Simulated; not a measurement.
## Run report: Zn6HS6 (charge −1), nudged elastic band (part 2 of 2)

The same run, continued: Zn6HS6 (defect cell, 13 atoms in the cell, total charge −1); DFT PBE, scalar-relativistic, plane waves, PAW, no spin polarisation; cutoff 420 eV, 2×2×2 k-mesh, Gaussian smearing of 0.02 eV. The structure derives from a Materials Project entry. It belongs to a series of runs on one base structure; here: climbing-image band for the jump of H by 3.15 A.

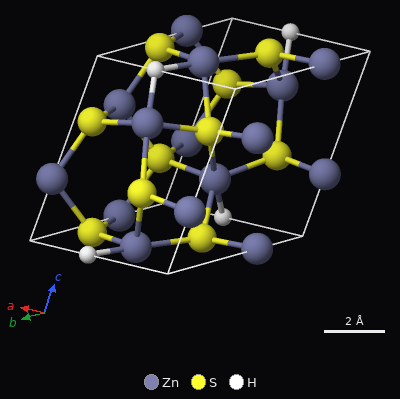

*The structure as given in the input (ball-and-stick view of the cell of the calculation, seen at an oblique angle). An atom can appear more than once, as a periodic image.*

Output, continued:
```
  k-point 0: bands = ["-7.4629", "-6.5345", "-6.3233", "-6.3233", "-6.2307", "-6.2307", "-0.7588", "-0.7013", "-0.6734", "-0.6734", "-0.6731", "-0.6222", "-0.6222", "-0.5516", "-0.5516", "-0.4721", "-0.3985", "-0.3985", "-0.3513", "-0.3513", "-0.3350", "-0.3255", "-0.3107", "-0.3107", "-0.2743", "-0.2743", "-0.2678", "-0.2645", "-0.1895", "-0.1895", "-0.1693", "-0.1658", "-0.1658", "-0.0793", "0.1151", "0.1151", "0.3899", "1.1595", "1.1595", "1.3353", "1.5867", "1.5868", "1.8605", "3.2955", "3.2955", "3.3889", "3.3988", "3.3989", "3.5061", "4.7845", "4.7845", "5.4640", "5.5745", "5.5745", "6.3694", "7.9859", "8.6518", "9.8908", "10.9001", "10.9341", "10.9341", "11.1434", "11.1435", "11.9796", "11.9797", "12.3513", "12.7432", "12.7433"]
  k-point 1: bands = ["-6.9831", "-6.9373", "-6.5225", "-6.2892", "-6.2856", "-6.1915", "-0.7690", "-0.7173", "-0.6745", "-0.6610", "-0.6556", "-0.6492", "-0.6094", "-0.5821", "-0.5790", "-0.5475", "-0.5101", "-0.4898", "-0.4600", "-0.4420", "-0.3753", "-0.3464", "-0.3397", "-0.3059", "-0.2919", "-0.2912", "-0.2859", "-0.2600", "-0.1989", "-0.1786", "-0.1625", "-0.1312", "-0.1175", "-0.0661", "0.0168", "0.0638", "0.6824", "0.9691", "1.0573", "1.5023", "2.3483", "2.5516", "2.5743", "2.7049", "2.9782", "3.4537", "3.4594", "3.8433", "3.9247", "4.6123", "4.6921", "4.8214", "4.8479", "4.9291", "6.6108", "9.3258", "9.3501", "9.6137", "9.8978", "10.0716", "10.1762", "10.9756", "11.1147", "11.1814", "11.8630", "11.9557", "12.2405", "12.5321"]
  k-point 2: bands = ["-6.9831", "-6.9373", "-6.5225", "-6.2892", "-6.2856", "-6.1915", "-0.7690", "-0.7173", "-0.6745", "-0.6610", "-0.6556", "-0.6492", "-0.6094", "-0.5821", "-0.5790", "-0.5475", "-0.5102", "-0.4898", "-0.4600", "-0.4420", "-0.3753", "-0.3464", "-0.3397", "-0.3059", "-0.2919", "-0.2912", "-0.2859", "-0.2600", "-0.1989", "-0.1786", "-0.1625", "-0.1312", "-0.1175", "-0.0661", "0.0168", "0.0638", "0.6824", "0.9691", "1.0573", "1.5023", "2.3483", "2.5516", "2.5743", "2.7049", "2.9782", "3.4537", "3.4594", "3.8433", "3.9247", "4.6123", "4.6921", "4.8214", "4.8479", "4.9290", "6.6108", "9.3258", "9.3501", "9.6137", "9.8978", "10.0716", "10.1762", "10.9756", "11.1147", "11.1814", "11.8630", "11.9557", "12.2405", "12.5321"]
  k-point 7: bands = ["-6.7357", "-6.6535", "-6.5946", "-6.5656", "-6.3845", "-6.3167", "-0.8150", "-0.7392", "-0.7110", "-0.6865", "-0.6802", "-0.6478", "-0.6264", "-0.6106", "-0.5964", "-0.5766", "-0.5618", "-0.5460", "-0.5295", "-0.4969", "-0.4685", "-0.4020", "-0.3394", "-0.3302", "-0.2905", "-0.2632", "-0.2569", "-0.2539", "-0.2276", "-0.1968", "-0.1955", "-0.1766", "-0.1310", "-0.1188", "-0.1068", "-0.0243", "0.5355", "0.8874", "1.8955", "2.0089", "2.0423", "2.1698", "3.5845", "3.7375", "3.7964", "3.8500", "3.9549", "3.9663", "3.9928", "4.0916", "4.1088", "4.1278", "4.2186", "4.6406", "6.4978", "8.6861", "9.5981", "9.7176", "9.7388", "10.2486", "10.2875", "10.7542", "10.8908", "10.9297", "11.4382", "11.6188", "12.1226", "12.3517"]
this run last wrote the band of iteration 6 to [file]
--- NEB band (7 images, 6 band iterations, 246 SCF iterations) ---
  forward barrier  = 0.949597 eV
  backward barrier = 0.949597 eV
  lagrangian_above_aufbau_ev (what the smearing adds, to first order; not taken off the barriers): saddle image +0.000000 eV, end points +0.000000 and +0.000000 eV
  climbing image's point = of an order that was not read
  energies are F+E_penalty+E_count in eV, relative to image 0
  image     s (Å)  Δ vs image 0  max|band force component| (eV/Å)
      0    0.0000      0.000000                                 —
      1    0.6545      0.190048                          9.271e-3
      2    1.3090      0.611227                          2.079e-2
  *   3    1.9635      0.949597                          1.648e-2
      4    2.4692      0.689634                          1.934e-2
      5    2.9750      0.189474                          1.121e-2
      6    3.4808      0.000000                                 —
  climbing-image geometry (image 3):
  cell:  # Å, volume = 242.0440 Å³
    - [0.0, 0.0, 6.3046430411]
    - [-5.7661004008, -3.3290596185, 0.0]
    - [5.7661004007, -3.3290596186, 0.0]
  atoms:
    - { symbol: Zn, position: [0.015364695569747008, 0.3177384703487574, 0.9999963899811898] }
    - { symbol: Zn, position: [0.015368955129680955, 1.0000000609460147, 0.31773050381082524] }
    - { symbol: Zn, position: [0.015361608169855023, 0.6822582592129364, 0.6822545872931279] }
    - { symbol: Zn, position: [0.4898706776786707, 0.2946911498685768, 0.29469021743297236] }
    - { symbol: Zn, position: [0.48987535749913735, 1.0000017368835996, 0.7053119963412693] }
    - { symbol: Zn, position: [0.4898733768548482, 0.7053126571812953, 9.503767686713793e-7] }
    - { symbol: S, position: [0.38250477670795335, 0.37087368603403464, 1.0000003411555611] }
    - { symbol: S, position: [0.38250657379391045, 1.000001476251707, 0.3708740929278003] }
    - { symbol: S, position: [0.3825034013886964, 0.6291307405984128, 0.6291296274718886] }
    - { symbol: S, position: [0.874168690643861, 0.3347910224902481, 0.3347876341454993] }
    - { symbol: S, position: [0.8741711384131233, 1.0000000802131468, 0.6652055470937492] }
    - { symbol: S, position: [0.8741698140508714, 0.6652090688967309, -3.331113015203613e-6] }
    - { symbol: H, position: [0.27631380019964563, 4.211224541762646e-6, 6.287882365427023e-6] }
```

The last band as extended XYZ (Å, eV, eV/Å):
```
13
Lattice="0.0000 0.0000 6.3046 -5.7661 -3.3291 0.0000 5.7661 -3.3291 0.0000" Properties=species:S:1:pos:R:3:forces:R:3 image=0 energy=-25343.59483
Zn    3.8368   -4.4429    0.0139    0.0006   0.0004   0.0000
Zn   -3.8369   -4.4429    0.0139   -0.0006   0.0003  -0.0001
Zn    0.0000   -4.4305    0.0140    0.0000  -0.0007  -0.0001
Zn    0.0000   -1.8350    3.1598    0.0000  -0.0014  -0.0020
Zn   -1.5892   -5.7406    3.1597   -0.0012   0.0005  -0.0020
Zn   -4.1768   -2.4114    3.1597    0.0010   0.0007  -0.0020
S     3.6321   -4.5611    2.3158   -0.0001   0.0002   0.0003
S    -3.6321   -4.5610    2.3158   -0.0001  -0.0003   0.0003
S     0.0000   -4.1940    2.3158    0.0002   0.0001   0.0003
S     0.0000   -2.2179    5.5092    0.0000  -0.0010   0.0009
S    -1.9208   -5.5492    5.5092   -0.0008   0.0005   0.0009
S    -3.8454   -2.2201    5.5091    0.0008   0.0005   0.0010
H    -0.0001    0.0000    3.6469    0.0001   0.0001   0.0025
13
Lattice="0.0000 0.0000 6.3046 -5.7661 -3.3291 0.0000 5.7661 -3.3291 0.0000" Properties=species:S:1:pos:R:3:forces:R:3 image=1 energy=-25343.40478
Zn    3.8143   -4.4559    0.0539   -0.0292  -0.0169  -0.0666
Zn   -3.8143   -4.4559    0.0539    0.0292  -0.0169  -0.0666
Zn    0.0000   -4.4044    0.0539    0.0000   0.0337  -0.0666
Zn    0.0000   -1.8613    3.1244    0.0000   0.0080  -0.0079
Zn   -1.6120   -5.7275    3.1244    0.0069  -0.0040  -0.0079
Zn   -4.1541   -2.3984    3.1244   -0.0069  -0.0040  -0.0079
S     3.5655   -4.5995    2.3502    0.0099   0.0057  -0.0542
S    -3.5656   -4.5995    2.3502   -0.0098   0.0057  -0.0542
S     0.0000   -4.1171    2.3502    0.0000  -0.0113  -0.0542
S     0.0000   -2.1769    5.5085    0.0000   0.0054  -0.0301
S    -1.8853   -5.5696    5.5085    0.0047  -0.0027  -0.0301
S    -3.8808   -2.2406    5.5085   -0.0047  -0.0027  -0.0301
H     0.0000    0.0000    3.0061    0.0000  -0.0001   0.4765
13
Lattice="0.0000 0.0000 6.3046 -5.7661 -3.3291 0.0000 5.7661 -3.3291 0.0000" Properties=species:S:1:pos:R:3:forces:R:3 image=2 energy=-25342.98361
Zn    3.8501   -4.4352    0.0880   -0.0987  -0.0570  -0.0790
Zn   -3.8502   -4.4352    0.0880    0.0987  -0.0570  -0.0790
Zn    0.0000   -4.4457    0.0880    0.0000   0.1139  -0.0790
Zn    0.0000   -1.8701    3.0881    0.0000   0.1167  -0.0494
Zn   -1.6196   -5.7231    3.0881    0.1011  -0.0584  -0.0494
Zn   -4.1465   -2.3940    3.0881   -0.1011  -0.0584  -0.0494
S     3.5579   -4.6040    2.3920   -0.0724  -0.0418  -0.0564
S    -3.5579   -4.6040    2.3920    0.0724  -0.0418  -0.0564
S     0.0000   -4.1083    2.3920    0.0000   0.0837  -0.0564
S     0.0000   -2.1835    5.5128    0.0000   0.0553  -0.0387
S    -1.8910   -5.5664    5.5128    0.0479  -0.0277  -0.0387
S    -3.8752   -2.2373    5.5128   -0.0479  -0.0277  -0.0387
H     0.0000    0.0000    2.3495    0.0000   0.0000   0.6705
13
Lattice="0.0000 0.0000 6.3046 -5.7661 -3.3291 0.0000 5.7661 -3.3291 0.0000" Properties=species:S:1:pos:R:3:forces:R:3 image=3 energy=-25342.64523
Zn    3.9340   -4.3868    0.0969   -0.0046  -0.0026  -0.0166
Zn   -3.9340   -4.3868    0.0969    0.0046  -0.0026  -0.0166
Zn    0.0000   -4.5425    0.0968    0.0000   0.0053  -0.0166
Zn    0.0000   -1.9621    3.0885    0.0000   0.0088  -0.0010
Zn   -1.6992   -5.6771    3.0885    0.0076  -0.0044  -0.0010
Zn   -4.0669   -2.3480    3.0885   -0.0076  -0.0044  -0.0010
S     3.6276   -4.5637    2.4116    0.0076   0.0044   0.0152
S    -3.6276   -4.5637    2.4116   -0.0076   0.0044   0.0153
S     0.0000   -4.1888    2.4115    0.0000  -0.0088   0.0152
S     0.0000   -2.2291    5.5113    0.0000   0.0009   0.0033
S    -1.9305   -5.5436    5.5113    0.0007  -0.0004   0.0033
S    -3.8357   -2.2145    5.5113   -0.0008  -0.0004   0.0033
H     0.0000    0.0000    1.7421    0.0000   0.0000  -0.0028
13
Lattice="0.0000 0.0000 6.3046 -5.7661 -3.3291 0.0000 5.7661 -3.3291 0.0000" Properties=species:S:1:pos:R:3:forces:R:3 image=4 energy=-25342.90520
Zn    4.0345   -4.3288    0.0816    0.1993   0.1151   0.0389
Zn   -4.0347   -4.3287    0.0816   -0.1994   0.1152   0.0389
Zn    0.0000   -4.6586    0.0815    0.0000  -0.2300   0.0388
Zn    0.0000   -2.0487    3.1139    0.0000  -0.1440   0.1412
Zn   -1.7742   -5.6338    3.1140   -0.1247   0.0720   0.1413
Zn   -3.9919   -2.3047    3.1140    0.1247   0.0720   0.1412
S     3.6990   -4.5225    2.3935    0.1338   0.0772   0.0358
S    -3.6990   -4.5225    2.3936   -0.1338   0.0772   0.0359
S     0.0000   -4.2713    2.3935    0.0000  -0.1545   0.0358
S     0.0000   -2.2898    5.4841    0.0000  -0.0963   0.0173
S    -1.9830   -5.5132    5.4842   -0.0834   0.0481   0.0173
S    -3.7831   -2.1842    5.4842    0.0834   0.0482   0.0173
H     0.0000   -0.0001    1.3217    0.0001  -0.0001  -0.6998
13
Lattice="0.0000 0.0000 6.3046 -5.7661 -3.3291 0.0000 5.7661 -3.3291 0.0000" Properties=species:S:1:pos:R:3:forces:R:3 image=5 energy=-25343.40536
Zn    4.1510   -4.2615    0.0570    0.1863   0.1076   0.0330
Zn   -4.1512   -4.2614    0.0571   -0.1866   0.1077   0.0332
Zn    0.0000   -4.7930    0.0569    0.0000  -0.2148   0.0329
Zn    0.0000   -2.1291    3.1417    0.0000  -0.1200   0.1154
Zn   -1.8438   -5.5936    3.1418   -0.1039   0.0600   0.1155
Zn   -3.9223   -2.2646    3.1417    0.1040   0.0600   0.1154
S     3.7685   -4.4824    2.3712    0.1216   0.0702   0.0190
S    -3.7684   -4.4824    2.3713   -0.1215   0.0701   0.0190
S     0.0000   -4.3515    2.3712    0.0000  -0.1404   0.0190
S     0.0000   -2.3678    5.4609    0.0000  -0.1197   0.0257
S    -2.0506   -5.4742    5.4610   -0.1034   0.0597   0.0258
S    -3.7156   -2.1452    5.4610    0.1036   0.0598   0.0257
H     0.0001   -0.0001    0.9233    0.0001  -0.0001  -0.5794
13
Lattice="0.0000 0.0000 6.3046 -5.7661 -3.3291 0.0000 5.7661 -3.3291 0.0000" Properties=species:S:1:pos:R:3:forces:R:3 image=6 energy=-25343.59483
Zn    4.1768   -4.2466    0.0074   -0.0010  -0.0008  -0.0020
Zn   -4.1770   -4.2465    0.0075    0.0012  -0.0007  -0.0020
Zn    0.0000   -4.8229    0.0073   -0.0001   0.0012  -0.0020
Zn    0.0000   -2.2277    3.1662    0.0000   0.0007  -0.0001
Zn   -1.9292   -5.5443    3.1663    0.0006  -0.0003  -0.0001
Zn   -3.8369   -2.2152    3.1663   -0.0005  -0.0004  -0.0001
S     3.8454   -4.4380    2.3569   -0.0009  -0.0005   0.0009
S    -3.8454   -4.4380    2.3569    0.0009  -0.0005   0.0009
S     0.0000   -4.4403    2.3568    0.0000   0.0010   0.0010
S     0.0000   -2.4641    5.4681   -0.0002   0.0000   0.0003
S    -2.1340   -5.4261    5.4682    0.0000   0.0002   0.0003
S    -3.6322   -2.0969    5.4681    0.0002  -0.0002   0.0003
H     0.0000   -0.0001    0.4946   -0.0001   0.0001   0.0025
```

This output came from the following input.

The input:
```yaml
crystal:
  lattice:
    - [0.0, 0.0, 6.3046430411]
    - [-5.7661004008, -3.3290596185, 0.0]
    - [5.7661004007, -3.3290596186, 0.0]
  atoms:
    - { symbol: Zn, position: [0.0022061725, 0.3345896401, 1.0000013536] }
    - { symbol: Zn, position: [0.0022120533, 1.0000016907, 0.3345786682] }
    - { symbol: Zn, position: [0.0022165421, 0.6654274502, 0.6654214831] }
    - { symbol: Zn, position: [0.5011820325, 0.2755988189, 0.2756017496] }
    - { symbol: Zn, position: [0.5011741433, 0.9999983093, 0.7243795583] }
    - { symbol: Zn, position: [0.5011657673, 0.7243609339, -5.6767e-06] }
    - { symbol: S, position: [0.3673133749, 0.3700936738, 1.0000024209] }
    - { symbol: S, position: [0.3673189832, 0.9999877542, 0.3700832496] }
    - { symbol: S, position: [0.3673233152, 0.6299097093, 0.6299050944] }
    - { symbol: S, position: [0.8738342327, 0.3331146315, 0.3331105461] }
    - { symbol: S, position: [0.873830024, 1.0000064167, 0.6668923589] }
    - { symbol: S, position: [0.873824062, 0.6668983197, -1.3536e-06] }
    - { symbol: H, position: [0.5784521631, 1.09617e-05, 1.9272e-06] }
total_charge: -1
basis:
  ecutwfc: 420
  xc_grid: 2
kpoints:
  mp_grid: { grid: [2, 2, 2], shift: [0.0, 0.0, 0.0] }
hamiltonian:
  xc: pbe
scf:
  occupations: { method: gaussian, width: 0.02 }
output:
  forces: true
neb:
  images: 5
  f_tol: 0.05
  max_iterations: 70
  order_check: false
  final_atoms:
    - { symbol: Zn, position: [0.0011741433, 0.275618751, 0.9999983093] }
    - { symbol: Zn, position: [0.0011820325, 0.9999970693, 0.2755988189] }
    - { symbol: Zn, position: [0.0011657673, 0.7243666106, 0.7243609339] }
    - { symbol: Zn, position: [0.5022061725, 0.3345882865, 0.3345896401] }
    - { symbol: Zn, position: [0.5022165421, 1.0000059671, 0.6654274502] }
    - { symbol: Zn, position: [0.5022120533, 0.6654230225, 1.6907e-06] }
    - { symbol: S, position: [0.373830024, 0.3331140578, 1.0000064167] }
    - { symbol: S, position: [0.3738342327, 1.0000040854, 0.3331146315] }
    - { symbol: S, position: [0.373824062, 0.6668996733, 0.6668983197] }
    - { symbol: S, position: [0.8673133749, 0.3700912529, 0.3700936738] }
    - { symbol: S, position: [0.8673233152, 1.0000046149, 0.6299097093] }
    - { symbol: S, position: [0.8673189832, 0.6299045045, -1.22458e-05] }
    - { symbol: H, position: [0.0784521631, 9.0345e-06, 1.09617e-05] }
```

Launch command:
```bash
dft run input.yaml --threads 4 --pin off --max-ram 10240MiB --backend cpu --events-out ev --progress --plain --runs-dir out
```

Key numbers:

```json
{"quantity": "outcome", "value": "converged"}
{"quantity": "highest image above the start", "value": "0.950 eV"}
{"quantity": "highest image above the end", "value": "0.950 eV"}
{"quantity": "electrons treated", "value": "110"}
{"quantity": "hardware", "value": "4 threads of Arm Neoverse V1, 24 GiB of memory available, shared host"}
{"quantity": "wall time", "value": "1.7 min (CPU time 4.5 min)"}
{"quantity": "peak memory", "value": "1.3 GiB"}
```

Remarks:

The cell is charged and computed with a neutralising background, so its energy and pressure depend on the cell and aren't those of a real crystal. The order of the saddle point was not checked.
